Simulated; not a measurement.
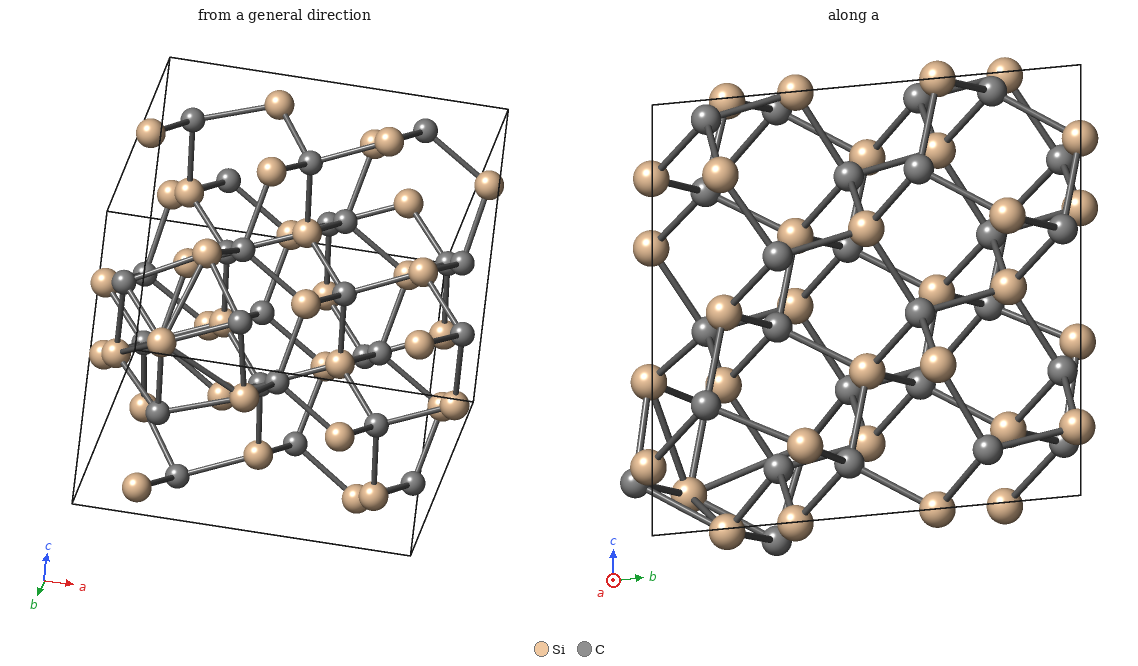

Ball-and-stick drawing of the structure, looking from a general direction and along the a axis. The lines enclose the simulation cell; boundary atoms appear with their images.

The box has a = 7.999 Å, b = 7.999 Å, c = 7.999 Å, α = 84.05°, β = 84.05°, γ = 84.05°.

Bonding distances used: C–Si up to 2.17 Å, Si–Si up to 2.58 Å (cut-off distances).

The composition is Si25C24.

Question: Which of the Bravais lattices applies?

Answer: Rhombohedral (trigonal R) lattice; the crystal system is trigonal.

Question: How do the bonded atoms link up through the crystal?

Answer: The bonds build a three-dimensional framework.

It goes back to a structure listed in the Materials Project, repeated into a supercell with a point defect put in. The atoms were relaxed in a fixed cell with the program, DFT PBE, scalar-relativistic, plane waves, PAW.

The PBE relaxation behind this (49 atoms in its input) took 42 s of wall time on 4 threads of Arm Neoverse V1, with a peak memory of 0.99 GiB. The host was shared, and the program was a development build.
